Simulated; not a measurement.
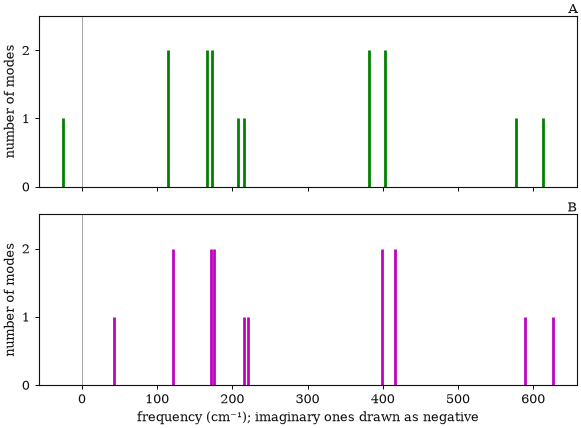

The figure compares two calculations of the zone-centre optical phonon frequencies (the three acoustic modes are left out). The first is for Mo₂N, space group I4_1/amd (No. 141).

Cell as given: a = 4.981 Å, b = 4.981 Å, c = 4.981 Å, α = 129.72°, β = 129.72°, γ = 73.85°; 6 atoms.

Computed with an electronic-structure code: harmonic phonon frequencies at the zone centre with atoms at rest in the given cell, without the long-range term of polar modes, the three translations left out, imaginary frequencies are negative; plane waves with PAW datasets, Γ-centred k mesh. Level: PBE, no spin polarisation.

```json
{"setting": "wave cutoff", "value": "420 eV"}
{"setting": "k mesh", "value": "12×12×12"}
{"setting": "occupations", "value": "Fermi–Dirac"}
{"setting": "smearing width", "value": "0.15 eV"}
{"setting": "pressure", "value": "6 GPa"}
{"setting": "phonon method", "value": "linear response"}
```

In the second, the cell is expanded by 1.3 % in volume, to 12.04 Å³/atom, with shape and atoms relaxed (pressure 2 GPa against 6).

Question: Which of A and B is the second calculation, and what did the change do?

Answer: A. The highest mode falls from 626.3 to 613.1 cm⁻¹ (−2.1 %) and the lowest optical mode goes from 42.2 to 25.1i cm⁻¹. The shift of the highest mode amounts to a Grüneisen parameter of 1.64. The change makes the structure dynamically unstable.

For 11.88 Å³/atom, limits of the calculation: metal sensitive to the k mesh.

For 12.04 Å³/atom, limits of the calculation: bands taken in; metal sensitive to the k mesh.

Two timed runs behind this (PBE phonon) needed 5.8 min of wall time each, on 2 threads of Arm Neoverse V1. Launch command: `dft run input.yaml --threads 2 --pin off --max-ram 7168MiB --backend cpu --events-out ev --progress --plain --runs-dir out`. The hosts were shared, and the program was a development build.
